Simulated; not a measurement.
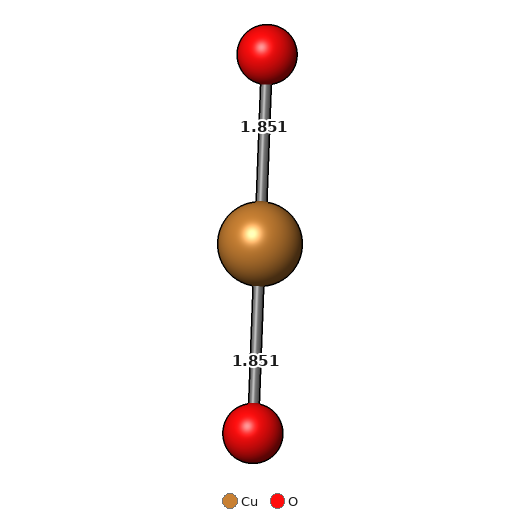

The surroundings of site Cu1 (at 0.851, 0.149, 0.000) in NaCuO (I4/mmm, No. 139), with bond lengths in Å.

Source of the atomic positions: coordinates from a relaxation (final pressure about 3.3 GPa) with DFT, PAW plane waves, pbe+U.

```
CELL_PARAMETERS angstrom
8.76186 0.00000 0.00000
0.00000 8.76186 0.00000
0.00000 0.00000 4.61306
ATOMIC_POSITIONS crystal
O 0.70117 0.00000 0.00000
O 0.00000 0.29883 0.00000
O 0.29883 0.00000 0.00000
O 0.00000 0.70117 0.00000
Na 0.67392 0.00000 0.50000
Na 0.00000 0.32608 0.50000
Na 0.32608 0.00000 0.50000
Na 0.00000 0.67392 0.50000
Cu 0.85076 0.14924 0.00000
Cu 0.14924 0.14924 0.00000
Cu 0.14924 0.85076 0.00000
Cu 0.85076 0.85076 0.00000
O 0.20117 0.50000 0.50000
O 0.50000 0.79883 0.50000
O 0.79883 0.50000 0.50000
O 0.50000 0.20117 0.50000
Na 0.17392 0.50000 0.00000
Na 0.50000 0.82608 0.00000
Na 0.82608 0.50000 0.00000
Na 0.50000 0.17392 0.00000
Cu 0.35076 0.64924 0.50000
Cu 0.64924 0.64924 0.50000
Cu 0.64924 0.35076 0.50000
Cu 0.35076 0.35076 0.50000
```

Bond valence s = exp((R0 − d)/b), R0 fitted to published crystal structures with b = 0.37 Å; R0 in Å: Cu+–O 1.566; Cu2+–O 1.664.

### Which oxidation state of Cu do these bonds support?

With the Cu+ parameters the computed sum is 2 × 0.463 = 0.93. With the Cu2+ parameters the computed sum is 2 × 0.603 = 1.21. The sum matches its own assumption best for Cu+, which also balances the formula's charge.

Further R0 (Å): Na+–O 1.774.

### And over the whole structure?

```json
{"site": "O1", "x, y, z": "0.701, 0.000, 0.000", "formal valence": "−2", "bond-valence sum": "1.85", "difference": "-0.15"}
{"site": "Na1", "x, y, z": "0.674, 0.000, 0.500", "formal valence": "+1", "bond-valence sum": "0.91", "difference": "-0.09"}
{"site": "Cu1", "x, y, z": "0.851, 0.149, 0.000", "formal valence": "+1", "bond-valence sum": "0.94", "difference": "-0.06"}
```

These sums include all anions within 5 Å. The global instability index (root mean square of the differences over all atoms) is 0.11 v.u.: moderate strain, common in real structures. Cells relaxed with PBE tend to have slightly long bonds, which would lower such sums; a cell held at other lengths needn't follow.

Run time: the run behind this (12 atoms in its input) took 2.1 min of wall time on 2 threads of Arm Neoverse V2. Launch command: `dft run input.yaml --threads 2 --pin off --max-ram 4096MiB --backend cpu --events-out ev --progress --plain --runs-dir out`. The host was shared, so the time is rough. The program was a development build.
